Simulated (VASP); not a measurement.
**Run report: TiS, optical-spectrum calculation (part 2 of 3)**

The same run, continued: TiS (P-6m2, 2 atoms in the cell); Kohn-Sham DFT of a periodic cell, PBE, DFT+U, VASP PAW PBE potentials, materialsproject, no spin polarisation (VASP 6.6.1); cutoff 520 eV, 9×9×8 k-mesh, Gaussian smearing of 0.1 eV. The structure derives from a Materials Project entry. It belongs to a series of runs on one base structure; here: volume scaled by 1.04.

Geometry of the input (Å; fractional positions):
```
3.3102  0.0000  0.0000
-1.6551  2.8667  0.0000
0.0000  0.0000  3.2594
Ti 0.6667  0.3333  0.0000
S  0.0000  0.0000  0.5000
```

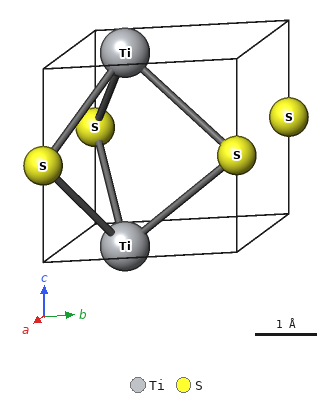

Fig. 1: The structure (ball-and-stick view of the cell of the calculation, seen slightly off an axis).

### Parts of OUTCAR, continued
```
 k-point    40 :       0.3333    0.0000    0.3750
  band No.  band energies     occupation
      1     -26.3959      2.00000
      2     -26.2351      2.00000
      3     -26.1470      2.00000
      4      -5.6455      2.00000
      5       1.8408      2.00000
      6       2.7545      2.00000
      7       4.5913      2.00000
      8       7.4993      2.00000
      9       9.5515      0.00000
     10       9.8059      0.00000
     11      10.8375      0.00000
     12      11.7763      0.00000
     13      13.6521      0.00000
     14      15.2267      0.00000
     15      17.3704      0.00000
     16      19.2793      0.00000
     17      20.2069      0.00000
     18      22.0309      0.00000
     19      24.0014      0.00000
     20      28.2839      0.00000

 [... further k-points ...]

 [bands above 20 left out]

------------------------ aborting loop because EDIFF is reached ----------------------------------------

  FORCE on cell =-STRESS in cart. coord.  units (eV):
  Direction    XX          YY          ZZ          XY          YZ          ZX
  --------------------------------------------------------------------------------------
  -------------------------------------------------------------------------------------
  Total        0.2431211      0.2431211      0.2934310      0.0000000     -0.0000000      0.0000000
  in kB       12.5940736     12.5940736     15.2002048      0.0000000     -0.0000000      0.0000000
  external PRESSURE =      13.4627840 kB  Pullay stress =       0.0000000 kB

 VOLUME and BASIS-vectors are now :
 -----------------------------------------------------------------------------
  energy-cutoff  :      520.00
  volume of cell :       30.93
      direct lattice vectors                 reciprocal lattice vectors
     3.310164801  0.000000000  0.000000000     0.302099762  0.174417379  0.000000000
    -1.655082401  2.866686808  0.000000000     0.000000000  0.348834758  0.000000000
     0.000000000  0.000000000  3.259396729     0.000000000  0.000000000  0.306805241

 POSITION                                       TOTAL-FORCE (eV/Angst)
 -----------------------------------------------------------------------------------
      1.65508      0.95556      0.00000         0.000000     -0.000000      0.000000
      0.00000      0.00000      1.62970        -0.000000      0.000000      0.000000
 -----------------------------------------------------------------------------------
    total drift:                                0.000000     -0.000000      0.000000

  FREE ENERGIE OF THE ION-ELECTRON SYSTEM (eV)
  ---------------------------------------------------
  free  energy   TOTEN  =       -12.0172303424 eV

  energy  without entropy=      -12.0159707522  energy(sigma->0) =      -12.01660055

 electrical conductivity sigma (Mega S m-1) (frequency dependency in vasprun.xml)
  --------------------------------------------------------------------------------------
       0.001       0.000       0.000
       0.000       0.001       0.000
       0.000       0.000       0.009

  frequency dependent IMAGINARY DIELECTRIC FUNCTION (independent particle, no local field effects) density-density
     E(ev)      X         Y         Z        XY        YZ        ZX
  --------------------------------------------------------------------------------------------------------------
     0.00000    -0.00000    -0.00000    -0.00000     0.00000     0.00000    -0.00000
     1.02683    48.87718    48.87718    51.73031     0.00000     0.00000    -0.00000
     2.05366    16.62304    16.62304    18.41696     0.00000     0.00000     0.00000
     3.08049     9.97372     9.97372    11.56357     0.00000    -0.00000     0.00000
     4.10732     6.60290     6.60290     7.55715     0.00000    -0.00000     0.00000
     5.13415    12.66238    12.66238     8.66359     0.00000     0.00000     0.00000
     6.16098     7.12656     7.12656     9.97254     0.00000     0.00000     0.00000
     7.18781     5.47694     5.47694     5.98667     0.00000     0.00000     0.00000
     8.21464     5.37255     5.37255     9.10607    -0.00000     0.00000     0.00000
     9.24147     1.76280     1.76280     0.46703     0.00000     0.00000     0.00000
    10.26830     5.52605     5.52605     6.75955     0.00000     0.00000     0.00000
    11.29513     5.41885     5.41885     3.43706     0.00000     0.00000     0.00000
    12.32197     2.02583     2.02583     3.34670     0.00000    -0.00000     0.00000
    13.34880     2.02757     2.02757     2.06111     0.00000    -0.00000     0.00000
    14.37563     1.60659     1.60659     0.89491     0.00000     0.00000     0.00000
    15.40246     0.86839     0.86839     1.42480     0.00000     0.00000     0.00000
    16.42929     0.74774     0.74774     0.48908     0.00000     0.00000     0.00000
    17.45612     0.77862     0.77862     0.25549     0.00000    -0.00000     0.00000
    18.48295     0.21832     0.21832     0.43863     0.00000    -0.00000     0.00000
    19.50978     0.20448     0.20448     0.06662     0.00000     0.00000     0.00000
    20.53661     0.19911     0.19911     0.09225    -0.00000     0.00000     0.00000
    21.56344     0.24659     0.24659     0.24195     0.00000    -0.00000     0.00000
    22.59027     0.13049     0.13049     0.12421    -0.00000     0.00000     0.00000
    23.61710     0.10427     0.10427     0.05537     0.00000    -0.00000     0.00000
    24.64393     0.06817     0.06817     0.08298    -0.00000    -0.00000     0.00000
    25.67076     0.09530     0.09530     0.08341     0.00000    -0.00000     0.00000
    26.69759     0.08536     0.08536     0.03360     0.00000     0.00000     0.00000
    27.72442     0.11237     0.11237     0.03275    -0.00000    -0.00000     0.00000
    28.75125     0.07824     0.07824     0.04266     0.00000     0.00000     0.00000
    29.77808     0.04423     0.04423     0.03119    -0.00000    -0.00000     0.00000
    30.80491     0.10451     0.10451     0.06344     0.00000    -0.00000     0.00000
    31.83174     0.04969     0.04969     0.04090     0.00000    -0.00000     0.00000
    32.85857     0.07772     0.07772     0.04452     0.00000     0.00000     0.00000
    33.88540     0.06971     0.06971     0.04287     0.00000    -0.00000     0.00000
    34.91224     0.72710     0.72710     0.38636     0.00000    -0.00000     0.00000
    35.93907     1.93001     1.93001     1.80343     0.00000     0.00000     0.00000
    36.96590     2.32594     2.32594     2.35115     0.00000    -0.00000     0.00000
    37.99273     0.44607     0.44607     1.10354     0.00000     0.00000     0.00000
    39.01956     0.18634     0.18634     0.13862     0.00000    -0.00000     0.00000
    40.04639     0.21130     0.21130     0.28088     0.00000     0.00000     0.00000
    41.07322     0.14666     0.14666     0.16702     0.00000     0.00000     0.00000
    42.10005     0.13914     0.13914     0.17696     0.00000     0.00000     0.00000
    43.12688     0.10899     0.10899     0.08800     0.00000    -0.00000     0.00000
    44.15371     0.09148     0.09148     0.08600     0.00000    -0.00000     0.00000
    45.18054     0.05455     0.05455     0.04946     0.00000     0.00000     0.00000
    46.20737     0.03960     0.03960     0.04947     0.00000     0.00000     0.00000
    47.23420     0.03682     0.03682     0.04099     0.00000     0.00000     0.00000
    48.26103     0.02264     0.02264     0.02627     0.00000    -0.00000     0.00000
    49.28786     0.01679     0.01679     0.03317     0.00000     0.00000     0.00000
    50.31469     0.02722     0.02722     0.01859     0.00000     0.00000     0.00000
    51.34152     0.01651     0.01651     0.01454     0.00000    -0.00000     0.00000
    52.36835     0.01918     0.01918     0.00915     0.00000    -0.00000     0.00000
    53.39518     0.01291     0.01291     0.02651     0.00000    -0.00000     0.00000
    54.42201     0.01996     0.01996     0.00686     0.00000    -0.00000     0.00000
    55.44884     6.00105     6.00105     1.47300     0.00000     0.00000     0.00000
    56.47567     0.01319     0.01319     0.00474     0.00000     0.00000     0.00000
    57.50251     0.00471     0.00471     0.00580    -0.00000     0.00000     0.00000
    58.52934     0.00717     0.00717     0.00335     0.00000     0.00000     0.00000
    59.55617     0.00653     0.00653     0.00292     0.00000    -0.00000     0.00000
    60.58300     0.00331     0.00331     0.00570     0.00000    -0.00000     0.00000
    61.60983     0.00528     0.00528     0.00968     0.00000    -0.00000     0.00000
    62.63666     0.00285     0.00285     0.00800     0.00000    -0.00000     0.00000
    63.66349     0.00435     0.00435     0.00402     0.00000     0.00000     0.00000
    64.69032     0.00331     0.00331     0.00642     0.00000     0.00000     0.00000
    65.71715     0.00642     0.00642     0.00782     0.00000    -0.00000     0.00000
    66.74398     0.00175     0.00175     0.00052    -0.00000     0.00000     0.00000
    67.77081     0.00237     0.00237     0.00285     0.00000    -0.00000     0.00000
    68.79764     0.00236     0.00236     0.00351     0.00000    -0.00000     0.00000
    69.82447     0.00348     0.00348     0.00246    -0.00000     0.00000     0.00000
    70.85130     0.00513     0.00513     0.00515     0.00000     0.00000     0.00000
    71.87813     0.00306     0.00306     0.00161     0.00000    -0.00000     0.00000
    72.90496     0.00296     0.00296     0.00558     0.00000    -0.00000     0.00000
    73.93179     0.00587     0.00587     0.00459     0.00000     0.00000     0.00000
    74.95862     0.00385     0.00385     0.00780     0.00000     0.00000     0.00000
    75.98545     0.00258     0.00258     0.00390     0.00000     0.00000     0.00000
    77.01228     0.00425     0.00425     0.00866     0.00000     0.00000     0.00000
    78.03911     0.00344     0.00344     0.00361     0.00000     0.00000     0.00000
    79.06594     0.00778     0.00778     0.00329     0.00000     0.00000     0.00000
    80.09277     0.00092     0.00092     0.00042     0.00000     0.00000     0.00000
    81.11961     0.00001     0.00001     0.00000     0.00000    -0.00000     0.00000
    82.14644     0.00000     0.00000     0.00000     0.00000     0.00000     0.00000
    83.17327     0.00000     0.00000     0.00000     0.00000     0.00000     0.00000
    84.20010     0.00001     0.00001     0.00000     0.00000     0.00000     0.00000
    85.22693     0.00000     0.00000     0.00000    -0.00000     0.00000     0.00000
    86.25376     0.00000     0.00000     0.00000     0.00000     0.00000     0.00000
    87.28059     0.00000     0.00000     0.00000     0.00000     0.00000     0.00000
    88.30742     0.00000     0.00000     0.00000     0.00000     0.00000     0.00000
    89.33425     0.00000     0.00000     0.00000     0.00000     0.00000     0.00000
    90.36108     0.00000     0.00000     0.00000     0.00000     0.00000     0.00000
    91.38791     0.00000     0.00000     0.00000     0.00000     0.00000     0.00000
    92.41474     0.00000     0.00000     0.00000     0.00000     0.00000     0.00000
    93.44157     0.00000     0.00000     0.00000     0.00000     0.00000     0.00000
    94.46840     0.00000     0.00000     0.00000     0.00000     0.00000     0.00000
    95.49523     0.00000     0.00000     0.00000     0.00000     0.00000     0.00000
    96.52206     0.00000     0.00000     0.00000     0.00000     0.00000     0.00000
    97.54889     0.00000     0.00000     0.00000     0.00000     0.00000     0.00000
    98.57572     0.00000     0.00000     0.00000     0.00000     0.00000     0.00000
    99.60255     0.00000     0.00000     0.00000     0.00000     0.00000     0.00000
   100.62938     0.00000     0.00000     0.00000     0.00000     0.00000     0.00000
   101.65621     0.00000     0.00000     0.00000     0.00000     0.00000     0.00000

  frequency dependent      REAL DIELECTRIC FUNCTION (independent particle, no local field effects) density-density
     E(ev)        X           Y           Z          XY          YZ          ZX
  --------------------------------------------------------------------------------------------------------------
     0.00000    50.12248    50.12248    32.88368     0.00000    -0.00000     0.00000
     1.02683    27.02217    27.02217    22.13240     0.00000    -0.00000     0.00000
     2.05366     1.33314     1.33314    10.31799     0.00000    -0.00000    -0.00000
     3.08049     1.87323     1.87323     0.34805    -0.00000    -0.00000     0.00000
     4.10732     3.08551     3.08551     8.59737     0.00000     0.00000     0.00000
     5.13415     3.69677     3.69677    -1.87637    -0.00000     0.00000    -0.00000
     6.16098     0.46313     0.46313     0.93265    -0.00000     0.00000    -0.00000
     7.18781    -1.67729    -1.67729    -2.14718    -0.00000     0.00000     0.00000
     8.21464    -1.18244    -1.18244    -1.40953    -0.00000     0.00000    -0.00000
     9.24147    -0.68124    -0.68124    -2.21387     0.00000     0.00000     0.00000
    10.26830     1.08101     1.08101    -1.72425    -0.00000    -0.00000     0.00000
    11.29513    -3.79142    -3.79142    -3.40343    -0.00000     0.00000    -0.00000
    12.32197    -1.29970    -1.29970    -2.11380    -0.00000     0.00000    -0.00000
    13.34880    -1.87185    -1.87185    -2.67407     0.00000     0.00000    -0.00000
    14.37563    -1.70173    -1.70173    -1.18832    -0.00000    -0.00000    -0.00000
    15.40246    -1.05762    -1.05762    -0.85496     0.00000    -0.00000     0.00000
    16.42929    -0.95026    -0.95026    -1.13912     0.00000     0.00000    -0.00000
    17.45612    -0.59191    -0.59191    -0.68500     0.00000     0.00000    -0.00000
    18.48295    -0.44248    -0.44248    -0.46679     0.00000     0.00000     0.00000
    19.50978    -0.28857    -0.28857    -0.20673     0.00000     0.00000     0.00000
    20.53661     0.00436     0.00436     0.07162    -0.00000     0.00000    -0.00000
    21.56344     0.20049     0.20049     0.25239    -0.00000     0.00000    -0.00000
    22.59027     0.26333     0.26333     0.22557    -0.00000     0.00000     0.00000
    23.61710     0.32693     0.32693     0.35449     0.00000    -0.00000    -0.00000
    24.64393     0.42058     0.42058     0.41335     0.00000     0.00000     0.00000
    25.67076     0.52183     0.52183     0.53708    -0.00000     0.00000    -0.00000
    26.69759     0.61331     0.61331     0.59371     0.00000     0.00000    -0.00000
    27.72442     0.70048     0.70048     0.69676     0.00000     0.00000     0.00000
    28.75125     0.77353     0.77353     0.76841    -0.00000     0.00000    -0.00000
    29.77808     0.83940     0.83940     0.84999     0.00000     0.00000     0.00000
    30.80491     0.92867     0.92867     0.93870     0.00000     0.00000     0.00000
    31.83174     1.04875     1.04875     1.05866     0.00000    -0.00000     0.00000
    32.85857     1.17439     1.17439     1.18559    -0.00000    -0.00000    -0.00000
    33.88540     1.46305     1.46305     1.46340    -0.00000    -0.00000     0.00000
    34.91224     2.14065     2.14065     2.16164     0.00000    -0.00000     0.00000
    35.93907     1.64781     1.64781     2.07087    -0.00000     0.00000    -0.00000
    36.96590    -0.23984    -0.23984    -0.68246    -0.00000    -0.00000    -0.00000
    37.99273    -0.24075    -0.24075    -0.27733    -0.00000     0.00000     0.00000
    39.01956     0.06312     0.06312     0.03153    -0.00000    -0.00000    -0.00000
    40.04639     0.29079     0.29079     0.27994    -0.00000     0.00000    -0.00000
    41.07322     0.40694     0.40694     0.35575     0.00000     0.00000     0.00000
    42.10005     0.37596     0.37596     0.36691    -0.00000     0.00000    -0.00000
    43.12688     0.52131     0.52131     0.51799    -0.00000     0.00000    -0.00000
    44.15371     0.53658     0.53658     0.54399    -0.00000     0.00000    -0.00000
    45.18054     0.56958     0.56958     0.57376     0.00000     0.00000    -0.00000
    46.20737     0.61810     0.61810     0.62069     0.00000     0.00000    -0.00000
    47.23420     0.65755     0.65755     0.65575     0.00000    -0.00000    -0.00000
    48.26103     0.69722     0.69722     0.69161     0.00000     0.00000    -0.00000
    49.28786     0.74041     0.74041     0.73452     0.00000     0.00000    -0.00000
    50.31469     0.77218     0.77218     0.77005     0.00000     0.00000    -0.00000
    51.34152     0.81289     0.81289     0.79925     0.00000     0.00000    -0.00000
    52.36835     0.87300     0.87300     0.86175     0.00000     0.00000    -0.00000
    53.39518     0.94516     0.94516     0.93485     0.00000     0.00000    -0.00000
    54.42201     1.18181     1.18181     1.11918     0.00000     0.00000    -0.00000
    55.44884     0.83939     0.83939     2.38496    -0.00000     0.00000    -0.00000
    56.47567     0.34135     0.34135     0.27338    -0.00000     0.00000    -0.00000
    57.50251     0.56477     0.56477     0.54945     0.00000     0.00000    -0.00000
    58.52934     0.64937     0.64937     0.64324     0.00000     0.00000    -0.00000
    59.55617     0.69738     0.69738     0.69275     0.00000     0.00000    -0.00000
    60.58300     0.72460     0.72460     0.72139     0.00000     0.00000    -0.00000
    61.60983     0.75002     0.75002     0.74851     0.00000     0.00000    -0.00000
    62.63666     0.76385     0.76385     0.76303     0.00000     0.00000    -0.00000
    63.66349     0.78054     0.78054     0.77943     0.00000     0.00000    -0.00000
    64.69032     0.78992     0.78992     0.79073     0.00000     0.00000    -0.00000
    65.71715     0.80300     0.80300     0.80232     0.00000     0.00000    -0.00000
    66.74398     0.81242     0.81242     0.81138     0.00000     0.00000    -0.00000
    67.77081     0.82181     0.82181     0.82163     0.00000     0.00000    -0.00000
    68.79764     0.82974     0.82974     0.82908     0.00000     0.00000    -0.00000
    69.82447     0.83792     0.83792     0.83768     0.00000     0.00000    -0.00000
    70.85130     0.84463     0.84463     0.84471     0.00000     0.00000    -0.00000
    71.87813     0.85139     0.85139     0.85075     0.00000     0.00000    -0.00000
    72.90496     0.85515     0.85515     0.85529     0.00000     0.00000    -0.00000
    73.93179     0.86142     0.86142     0.86167     0.00000     0.00000    -0.00000
    74.95862     0.86491     0.86491     0.86393     0.00000     0.00000    -0.00000
    75.98545     0.86956     0.86956     0.87002     0.00000     0.00000    -0.00000
    77.01228     0.87082     0.87082     0.87078     0.00000     0.00000    -0.00000
    78.03911     0.87697     0.87697     0.87655     0.00000     0.00000    -0.00000
    79.06594     0.87823     0.87823     0.87778     0.00000     0.00000    -0.00000
    80.09277     0.88165     0.88165     0.88147     0.00000     0.00000    -0.00000
    81.11961     0.88663     0.88663     0.88639     0.00000     0.00000    -0.00000
    82.14644     0.89055     0.89055     0.89034     0.00000     0.00000    -0.00000
    83.17327     0.89412     0.89412     0.89388     0.00000     0.00000    -0.00000
    84.20010     0.89734     0.89734     0.89714     0.00000     0.00000    -0.00000
    85.22693     0.90043     0.90043     0.90021     0.00000     0.00000    -0.00000
    86.25376     0.90332     0.90332     0.90309     0.00000     0.00000    -0.00000
    87.28059     0.90605     0.90605     0.90583     0.00000     0.00000    -0.00000
    88.30742     0.90864     0.90864     0.90842     0.00000     0.00000    -0.00000
```

Timing: the VASP run behind this (2 atoms in its input) took 59 s (wall time) on one MPI rank of Intel Xeon Platinum 8559C (Emerald Rapids). Command: `mpirun -np 1 vasp_std > vasp.out`. The host was shared with other jobs, which can slow a run.
